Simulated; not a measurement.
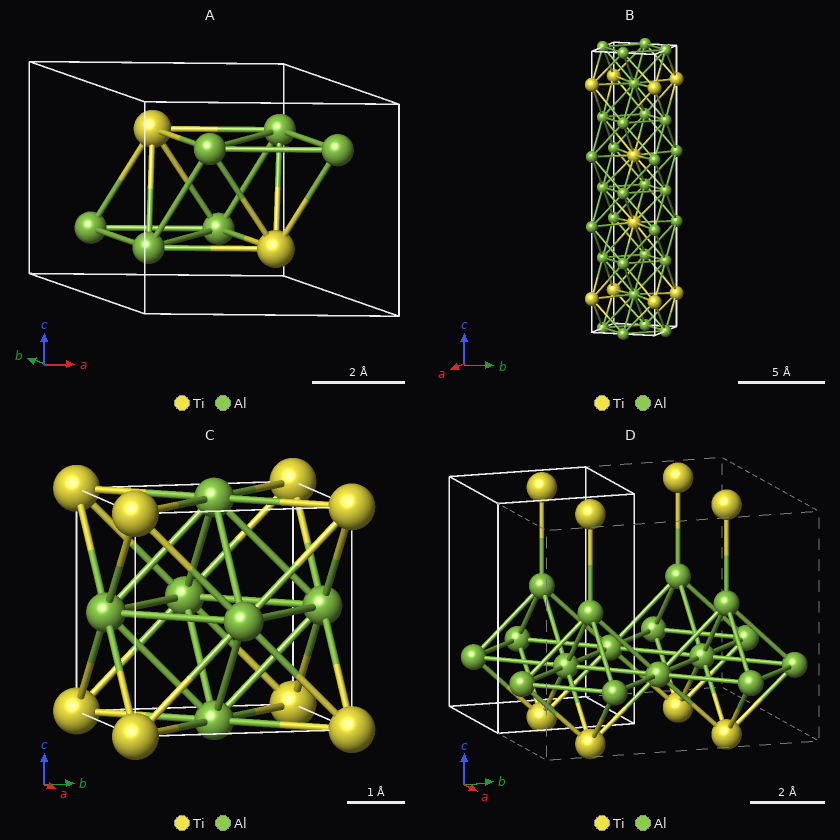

Four structures of TiAl₃, each relaxed to rest (conventional cells in solid outline, small ones repeated, each panel with its own scale). Method: DFT PBE, scalar-relativistic, plane waves, PAW, without spin polarisation.

Name the structure in each panel.

Answer. A: 8 atoms a cell on a primitive hexagonal lattice, P6_3/mmc; B: 16 atoms a cell on a body-centred tetragonal lattice, I4/mmm; C: Cu₃Au (L1₂) type, Pm-3m; D: 4 atoms a cell on a primitive tetragonal lattice, P4mm.

Which of these is lowest in energy, and how far above it do the others lie?

Answer. B, then C (+30 meV/atom), A (+85 meV/atom) and D (+992 meV/atom), energies at zero smearing.

Collect the results in a table.

Answer.
| panel | structure | E − E(lowest) (meV/atom) | volume (Å³/atom) | gap (eV) |
| --- | --- | --- | --- | --- |
| B | I4/mmm | 0 | 15.8 | metal |
| C | Pm-3m | 30 | 15.8 | metal |
| A | P6_3/mmc | 85 | 15.9 | metal |
| D | P4mm | 992 | 24.8 | metal |

Some of these may be structure types tried for this composition rather than known phases, and the most stable form need not be among them. Gaps are taken on the k-mesh, the band path or extra points of each run.

Wall times: PBE cell relaxation (2 runs, 8 atoms), 22 to 63 s each on one thread; PBE single point (2 runs, 4 to 12 atoms), 8.3 s to 1.7 min each on 1 to 4 threads. They ran on AMD EPYC (Zen 3) or Intel Xeon at 2.7 GHz (where recorded). This isn't a like-for-like benchmark. Some hosts were shared, so the times are rough. The program was a development build.
